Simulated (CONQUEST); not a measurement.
# CaS: 7 runs along one coordinate

System: CaS (4 atoms in the cell).
Method: Kohn-Sham DFT of a periodic cell, PBEsol, PseudoDojo NC PBEsol, no spin polarisation (CONQUEST 1.3).

The 7 runs differ only in the geometry, by an even scaling of the cell at fixed fractional positions. The structure derives from an entry of the Crystallography Open Database.

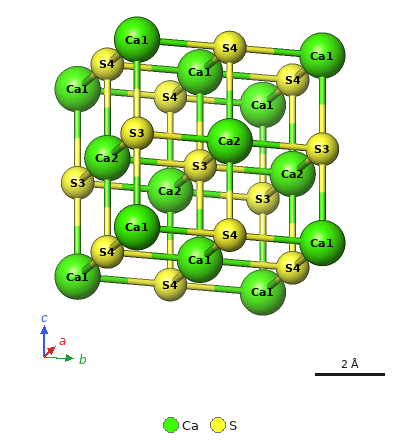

Figure 1. The structure of run 4 (ball-and-stick view of the cell 2 times as large as that of the calculation, set on its symmetry axes, seen at an oblique angle; atoms are numbered from 1 in the order of the input). An atom can appear more than once, as a periodic image.

**Input of run 4**
```
IO.Title CaS
IO.Coordinates coords.dat
IO.FractionalAtomicCoords T
IO.Iprint 2
IO.Iprint_init 1
General.NumberOfSpecies 2
General.PseudopotentialType hamann
AtomMove.TypeOfRun static
AtomMove.FullStress T
Grid.PointsAlongX 40
Grid.PointsAlongY 40
Grid.PointsAlongZ 60
DM.SolutionMethod diagon
Diag.MPMesh T
Diag.GammaCentred T
Diag.MPMeshX 7
Diag.MPMeshY 7
Diag.MPMeshZ 5
Diag.kT 0.00183747
minE.SCTolerance 1e-6
SC.MaxIters 100
IO.AtomChargeOutput T
%block ChemicalSpeciesLabel
1 40.080 Ca
2 32.070 S
%endblock
```

Command:
```bash
OMP_NUM_THREADS=1 Conquest
```

Lattice vectors (Å) and fractional positions of run 4:
```
   4.020609    0.000000    0.000000
   0.000000    4.020609    0.000000
   0.000000    0.000000    5.686000
Ca  0.000000  0.000000  0.000000
Ca  0.500000  0.500000  0.500000
S   0.000000  0.000000  0.500000
S   0.500000  0.500000  0.000000
```

Run 5 has the same physical settings and fractional positions; its lattice vectors (Å) are:
```
   4.047236    0.000000    0.000000
   0.000000    4.047236    0.000000
   0.000000    0.000000    5.723657
```

**Results, with one run withheld**

| run | volume per atom (Å³) | free energy per atom, from the lowest run given (meV) | pressure (GPa) | gap on the mesh (eV) |
| --- | --- | --- | --- | --- |
| 1 | 21.600 | 5.52 | 2.19 | 2.03 |
| 2 | 22.060 | 0.77 | 1.03 | 2.09 |
| 3 | 22.519 | 0.00 | −0.51 | 2.14 |
| 4 | 22.979 | 2.95 | −1.45 | 2.19 |
| 5 | 23.439 | ? | ? | ? |
| 6 | 23.898 | 16.57 | −3.50 | 2.28 |
| 7 | 24.358 | 28.26 | −4.61 | 2.32 |

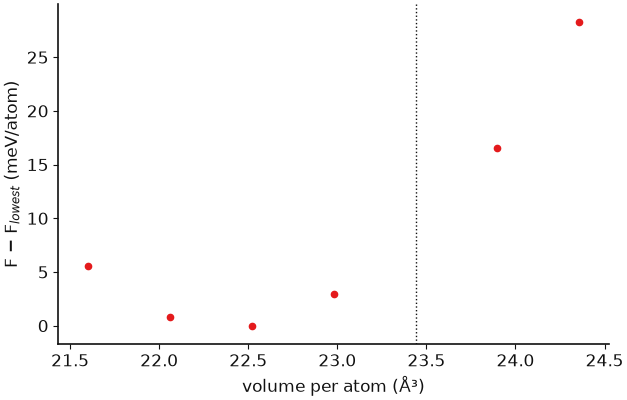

Figure 2. Free energy per atom of the runs given; the dotted line marks run 5.

What should run 5 give?

A cubic polynomial in V^(−2/3) (the Birch–Murnaghan form), fitted to the 6 runs given, misses them by at most 0.33 meV per atom. With x = V^(−2/3) − 0.12412 Å⁻², it reads F = 1.7166 − 2031.9 x + 5.9742e+05 x² − 3.0277e+06 x³ (meV per atom). At run 5 it gives 8.29 meV per atom, and the run itself gives 8.41. The slope of the fit gives a pressure −dF/dV of −2.50 GPa there, and the run prints −2.13 GPa. The two needn't agree exactly: the fit is approximate, and the printed stress carries an error of its own. The fit has its minimum at 22.400 Å³ per atom, where V d²F/dV² gives 58.6 GPa: the bulk modulus at this level, since symmetry fixes the shape and the positions. The gap on the mesh goes, without turning, from 2.03 eV in run 1 to 2.32 eV in run 7; run 5 has 2.24 eV. These are gaps of this functional on this mesh, which can miss the band edges; they aren't the measured gap.

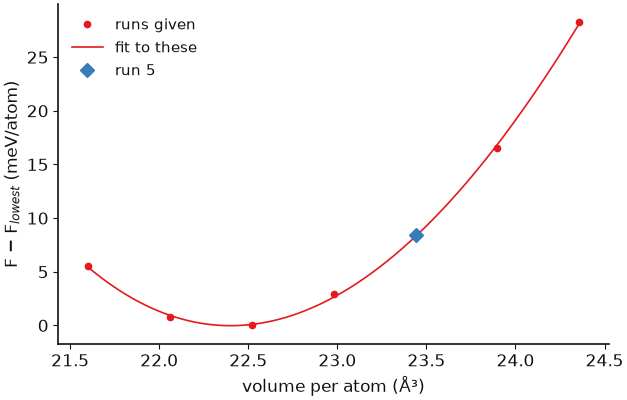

Figure 3. The fit and the withheld run.

**Some lines of the output (run 5)**
```
[...]
      Using Fermi-Dirac smearing
          DFT Total Energy                 :       -99.607258749248388 Ha
          DFT Total Energy                 :       -99.620193586020719 Ha
          DFT Total Energy                 :       -99.621002459848384 Ha
          DFT Total Energy                 :       -99.621017296338366 Ha
          DFT Total Energy                 :       -99.621017422000591 Ha
          DFT Total Energy                 :       -99.621017426126400 Ha
      |* DFT total energy        =       -99.621017426126400 Ha
    force: Average pressure:     -2.13279017 GPa
```

Notes: With a small basis of atomic orbitals these values can differ much from converged plane-wave results.

Timing: 7 timed runs behind this (PBEsol equation of state) took 36 to 49 s of wall time each (median 44 s), on one thread of AMD EPYC 9R45 (Zen 5). The hosts were shared, so the times are rough.
